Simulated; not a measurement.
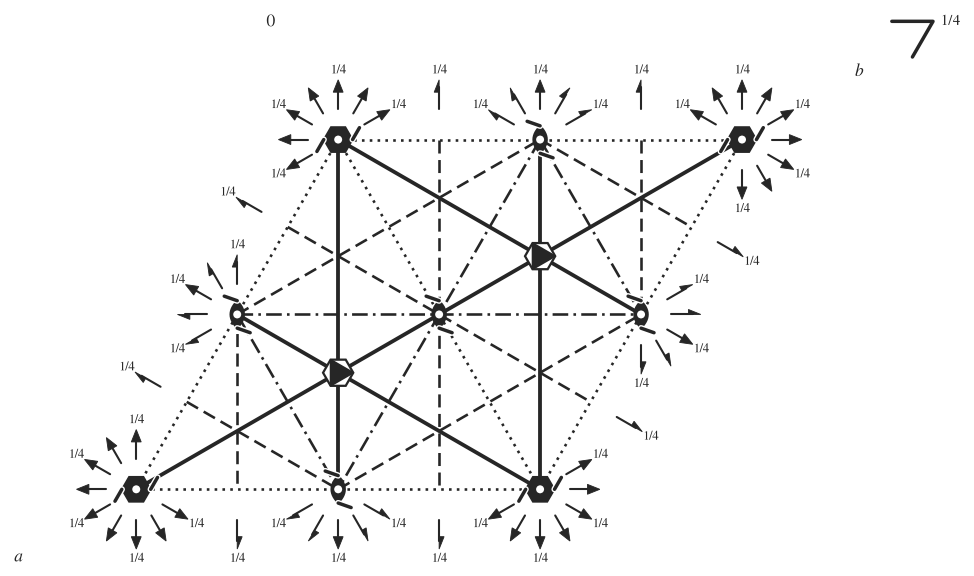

Symmetry elements of a space group, projected down c, computed from the operations of a computed or model structure of composition TaO2, which need not be its known form.

Graphical symbols as in the International Tables (origin upper left, heights as fractions; handed screw axes are marked by their printed symbols).

Identify the space group.

Answer. P6_3/mmc (No. 194); primitive hexagonal, point group 6/mmm, 24 general positions a cell.

List the elements shown.

Answer. −6 axes along c at (1/3, 2/3), (2/3, 1/3); 6₃ axes along c at (0, 0); 2₁ axes along c at (0, 1/2), (1/2, 0), (1/2, 1/2); inversion centres at (0, 0), (0, 1/2), (1/2, 0), (1/2, 1/2); mirror planes holding c and [1 2 0] or [2 1 0] or [−1 1 0]; in-plane glide planes holding c and [1 2 0] or [2 1 0] or [−1 1 0]; c glide planes normal to a*, at x = 0; n glide planes normal to a*, at x = 1/2; c glide planes normal to b*, at y = 0; n glide planes normal to b*, at y = 1/2; c glide planes holding c and [1 1 0]; diagonal glide planes holding c and [1 1 0]; a mirror plane normal to c at height 1/4; 2 axes along [1 1 0] at height 0; 2 axes along [1 2 0] at height 1/4; 2 axes along [2 1 0] at height 1/4; 2 axes along [−1 1 0] at height 1/4; 2 axes along a at height 0; 2 axes along b at height 0; 2₁ axes along [1 1 0] at height 0; 2₁ axes along [1 2 0] at height 1/4; 2₁ axes along [2 1 0] at height 1/4; 2₁ axes along [−1 1 0] at height 1/4; 2₁ axes along a at height 0; 2₁ axes along b at height 0. Heights repeat every half period; positions are (a, b) fractions, modulo 1.

Run time: the PBE cell relaxation behind this (6 atoms in its input) needed 2.3 min (wall time) on one thread of AMD EPYC 7R43 (Zen 3), with a peak memory of 0.67 GiB. Command: `dft run input.yaml --threads 1 --pin off --max-ram 2560MiB --backend cpu --events-out ev --progress --plain --runs-dir out`. The host was shared, so the time is rough. The program was a development build.
